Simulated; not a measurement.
**A Fermi-surface study of LaS$_{2}$ (space group P4/nmm, No. 129)**

```
La S
1.0
     4.04634    0.00000    0.00000
     0.00000    4.04634    0.00000
     0.00000    0.00000    8.31768
La S
2 4
Cartesian
  0.0000 2.0232 6.0239
  2.0232 0.0000 2.2937
  0.0000 2.0232 3.0274
  2.0232 0.0000 5.2903
  0.0000 0.0000 0.0000
  2.0232 2.0232 0.0000
```

Theory: DFT LDA, scalar-relativistic, plane waves, PAW; levels and slopes on a dense k mesh at the converged density. No spin polarisation. Mesh 26×26×14, interpolated with the band slopes. The geometry was not relaxed (residual pressure −5 GPa). The cell comes from a database of computed structures, not from a measurement.

Part 1: The sheets

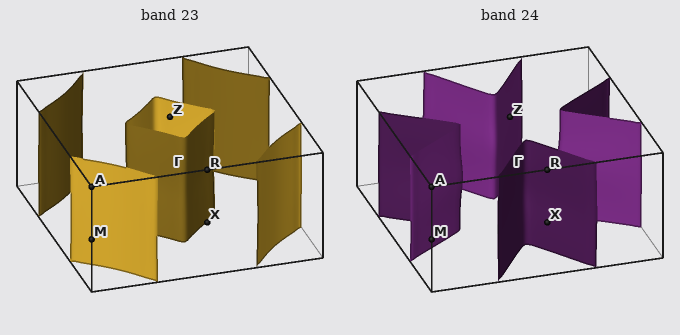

Fermi surface of this crystal. Each panel holds one band. The brighter face of a sheet looks towards empty states.

Describe the Fermi surface sheet by sheet.

Answer. Two bands cross the Fermi level; this is a quasi-two-dimensional metal.

Band 23: two open hole tubes parallel to Γ–Z.
Band 24: two open electron tubes parallel to Γ–Z.

Part 2: Weight on the atoms

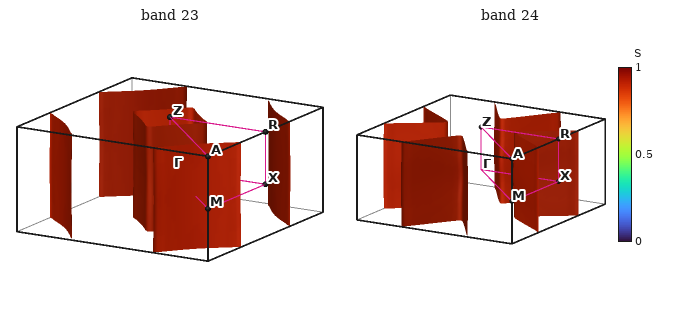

Fermi surface of this crystal, coloured by the weight of the states on S (Voronoi cells).

How much S character do the sheets have, and what else?

Answer. Band 23 and band 24: S (91 %) and La (9 %).

Part 3: Cuts and bands

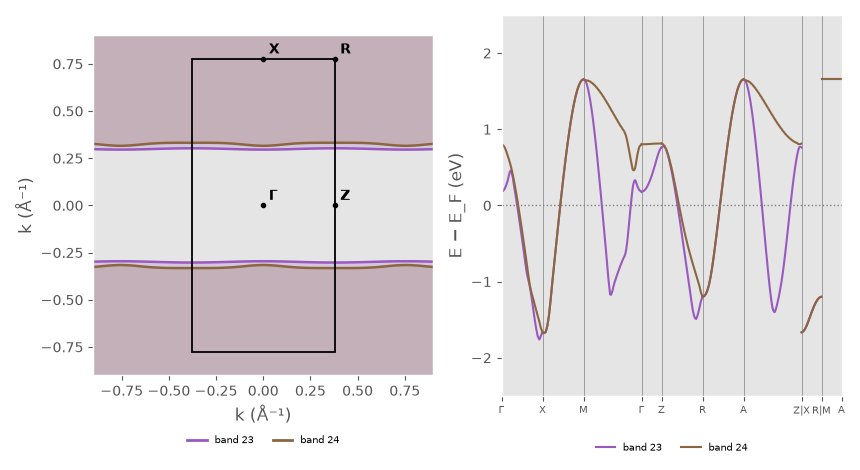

This crystal: cut through the Fermi surface in the plane through Γ, Z and R, filled states shaded, and the bands that cross the Fermi level.

Give each band's level at the labelled points, in eV from the Fermi level.

Answer.
| band | Γ | Z | M | A | R | X |
| --- | --- | --- | --- | --- | --- | --- |
| band 23 | +0.18 | +0.76 | +1.66 | +1.66 | −1.20 | −1.67 |
| band 24 | +0.80 | +0.81 | +1.66 | +1.66 | −1.20 | −1.67 |

Negative values are filled states.

Spin-orbit coupling is left out; with La it can split, shift or remove sheets. Necks and pockets thinner than about two mesh steps aren't resolved, so separate pockets may in truth be joined.

Cost: 3 min on 2 threads of Arm Neoverse N1, with other jobs on the host, peak memory 1.6 GiB.
